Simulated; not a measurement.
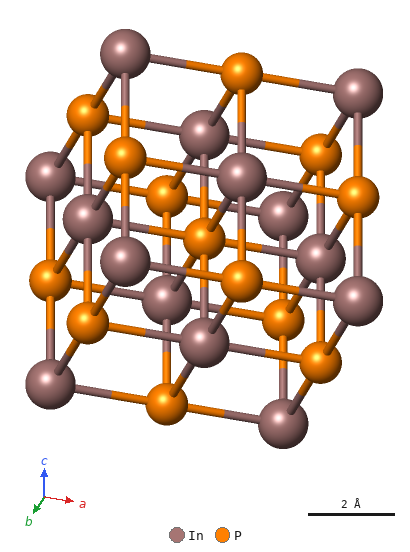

This is a symmetric starting cell of InP. The picture is a ball-and-stick view of the conventional cell (4 times the calculation's cell), seen from a free direction. Lengths and directions refer to the drawn axes.

Level of theory: DFT PBE, scalar-relativistic, plane waves, PAW. Set-up: plane-wave cutoff 420 eV; k-point mesh 12 × 12 × 12; occupations gaussian; smearing width 0.1 eV; no spin polarisation.

Change: All lengths are scaled by +0.9 % (volume +2.8 %), the atoms keeping their fractional coordinates. No relaxation follows. The starting cell wasn't computed here and needn't be at equilibrium, so the pressure needn't be due to the change alone.

> Predict the response.

The pressure is −6.5 GPa (not all of it need come from the change, since the unchanged cell can be under pressure at this level too). All forces vanish by symmetry. Some distances before and after: In–P 2.855 → 2.881 Å. The space group stays Fm-3m (No. 225).

Run time: the PBE single point behind this (2 atoms in its input) took 7.2 s on one thread (processor not recorded). Command: `dft run input.yaml --threads 1 --pin off --max-ram 1331MiB --backend cpu --events-out ev --progress --plain --runs-dir out`. The program was a development build.
